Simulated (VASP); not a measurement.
```yaml
crystal:
  lattice:
    - [4.61685, 0.00000, 0.00000]
    - [-2.30843, 3.99831, 0.00000]
    - [0.00000, 0.00000, 6.65322]
  atoms:
    - { symbol: W, position: [0.50000, 0.00000, 0.50000] }
    - { symbol: W, position: [0.50000, 0.50000, 0.83333] }
    - { symbol: W, position: [0.00000, 0.50000, 0.16667] }
    - { symbol: Si, position: [0.32725, 0.16363, 0.16667] }
    - { symbol: Si, position: [0.83637, 0.16363, 0.83333] }
    - { symbol: Si, position: [0.16363, 0.32725, 0.50000] }
    - { symbol: Si, position: [0.67275, 0.83637, 0.16667] }
    - { symbol: Si, position: [0.16363, 0.83637, 0.83333] }
    - { symbol: Si, position: [0.83637, 0.67275, 0.50000] }
```

Space group P6₂22; a structure from a database of computed crystals, not necessarily the ambient phase; computed pressure about −5 GPa in this cell.

These are results of VASP 6.6.1, Kohn-Sham DFT of a periodic cell, PBEsol, VASP PAW PBE potentials, recommended, not measurements.

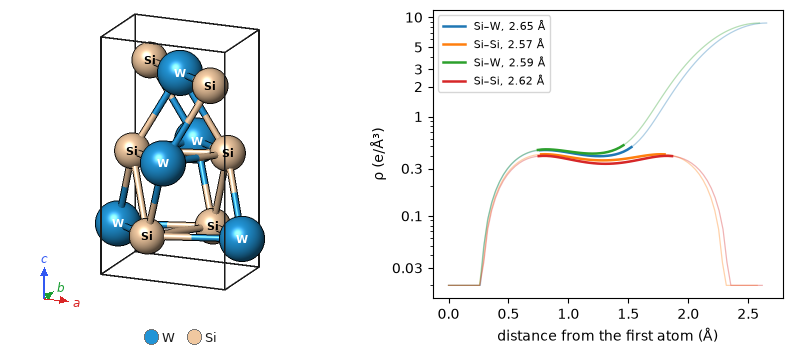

Si$_{2}$W. Valence pseudo-density along straight lines between neighbouring atoms. Thin, pale parts lie inside the atomic spheres. The structure is drawn too.

Core electrons are frozen (PAW), and the valence fields are smoothed inside the atomic spheres.

What can be read from the curves?

Si–W (2.65 Å): the density is about 0.4 e/Å³ at the midpoint.
Si–Si (2.57 Å): ρ is about 0.36 e/Å³ halfway.
Si–W (2.59 Å): ρ is about 0.43 e/Å³ halfway.
Si–Si (2.62 Å): the density is about 0.33 e/Å³ at the midpoint.

Cost: the PBEsol single point behind this (9 atoms in its input) took 62 s (wall time) on 4 MPI ranks of Intel Xeon Platinum 8259CL (Skylake/Cascade Lake). Launch command: `mpirun -np 4 vasp_std > vasp.out`. The host was shared with other jobs, which can slow a run.
